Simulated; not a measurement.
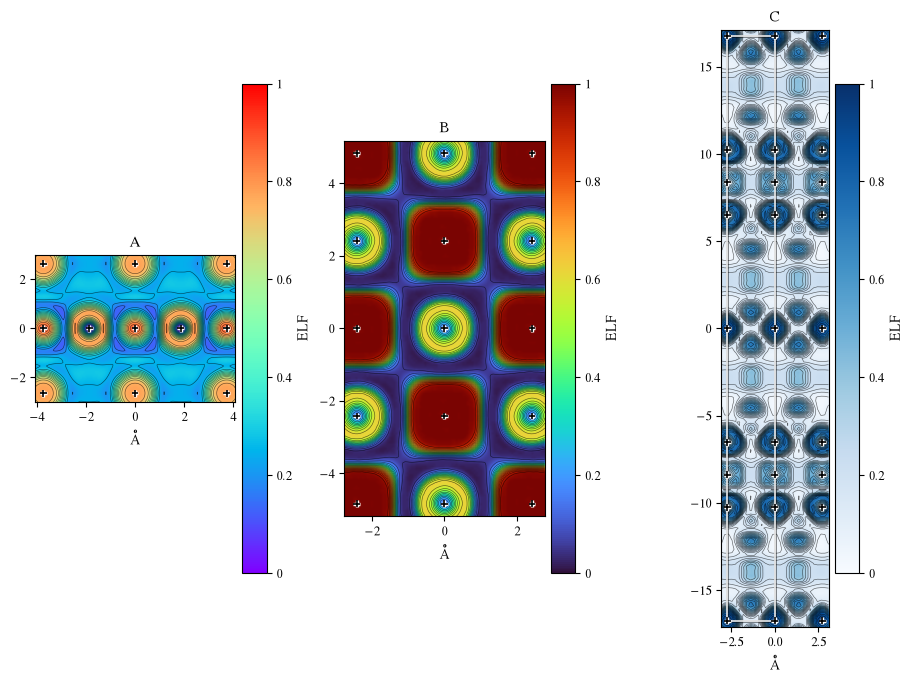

The ELF of 3 systems, each on a plane through atoms (crosses mark nuclei in the plane).

All numbers below come from DFT PBE, scalar-relativistic, plane waves, PAW.

System 1: NaH, the (100) plane of the conventional cell. Space group Fm-3m.

```xyz
8
Lattice="4.8321 0.0000 0.0000 0.0000 4.8321 0.0000 0.0000 0.0000 4.8321" Properties=species:S:1:pos:R:3 pbc="T T T"
Na    0.0000    0.0000    0.0000
Na    2.4160    2.4160    0.0000
Na    2.4160    0.0000    2.4160
Na    0.0000    2.4160    2.4160
H     2.4160    0.0000    0.0000
H     0.0000    2.4160    0.0000
H     0.0000    0.0000    2.4160
H     2.4160    2.4160    2.4160
```

System 2: CrPdO2, the (010) plane of the conventional cell. Space group R-3m; a cell that goes back to a database of computed crystals (as listed there, or changed since), not necessarily the ambient phase; not relaxed (largest force 0.8 eV/Å); computed pressure about 79 GPa in this cell; spin-polarised.

```yaml
crystal:
  lattice:
    - [1.36654, -2.36691, 0.00000]
    - [1.36654, 2.36691, 0.00000]
    - [0.00000, 0.00000, 33.52748]
  atoms:
    - { symbol: Cr, position: [0.00000, 0.00000, 0.00000] }
    - { symbol: Cr, position: [0.66667, 0.33333, 0.33333] }
    - { symbol: Cr, position: [0.33333, 0.66667, 0.66667] }
    - { symbol: Pd, position: [0.66667, 0.33333, 0.08333] }
    - { symbol: Pd, position: [0.33333, 0.66667, 0.41667] }
    - { symbol: Pd, position: [0.00000, 0.00000, 0.75000] }
    - { symbol: O, position: [0.00000, 0.00000, 0.19434] }
    - { symbol: O, position: [0.66667, 0.33333, 0.52767] }
    - { symbol: O, position: [0.33333, 0.66667, 0.86100] }
    - { symbol: O, position: [0.66667, 0.33333, 0.13900] }
    - { symbol: O, position: [0.33333, 0.66667, 0.47233] }
    - { symbol: O, position: [0.00000, 0.00000, 0.80566] }
    - { symbol: Cr, position: [0.33333, 0.66667, 0.16667] }
    - { symbol: Cr, position: [0.00000, 0.00000, 0.50000] }
    - { symbol: Cr, position: [0.66667, 0.33333, 0.83333] }
    - { symbol: Pd, position: [0.00000, 0.00000, 0.25000] }
    - { symbol: Pd, position: [0.66667, 0.33333, 0.58333] }
    - { symbol: Pd, position: [0.33333, 0.66667, 0.91667] }
    - { symbol: O, position: [0.66667, 0.33333, 0.02767] }
    - { symbol: O, position: [0.33333, 0.66667, 0.36100] }
    - { symbol: O, position: [0.00000, 0.00000, 0.69434] }
    - { symbol: O, position: [0.00000, 0.00000, 0.30566] }
    - { symbol: O, position: [0.66667, 0.33333, 0.63900] }
    - { symbol: O, position: [0.33333, 0.66667, 0.97233] }
```

System 3: Fe3RhN, the (110) plane of the conventional cell. Space group Pm-3m; a cell that goes back to a database of computed crystals (as listed there, or changed since), not necessarily the ambient phase; computed without spin polarisation.

```
Fe Rh N
1.0
     3.73419    0.00000    0.00000
     0.00000    3.73419    0.00000
     0.00000    0.00000    3.73419
Fe Rh N
3 1 1
Direct
  0.00000 0.50000 0.50000
  0.50000 0.50000 0.00000
  0.50000 0.00000 0.50000
  0.00000 0.00000 0.00000
  0.50000 0.50000 0.50000
```

Which map belongs to which system?

Panel A is system 3, Fe3RhN: the plane holds Fe, Rh and N. Fe–N (1.87 Å): the ELF peaks at about 0.80 in the valence shell of N, 0.6 Å from its nucleus, and is about 0.25 at the midpoint; no localised pair shows between them. Panel B is system 1, NaH: the plane holds Na and H. Na–H (2.42 Å): the ELF climbs to about 1 towards the hydrogen (an ionic contact to a hydride ion). Panel C is system 2, CrPdO2: the plane holds Cr, Pd and O. Pd–O (1.87 Å): the ELF peaks at about 0.80 in the valence shell of O, 0.6 Å from its nucleus, and is about 0.20 at the midpoint: no localised pair shows between them.

Wall-clock times: PBE cell relaxation (2 atoms), 1.5 s on 2 threads; PBE single point (2 runs, 5 to 8 atoms), 6.2 to 76 s each on one thread. They ran on various AMD EPYC and Intel Xeon processors. Launch command of the longest: `dft run input.yaml --threads 1 --pin off --max-ram 2560MiB --backend cpu --events-out ev --progress --plain --runs-dir out`. This isn't a like-for-like benchmark. The hosts were shared, so the times are rough. The program was a development build.
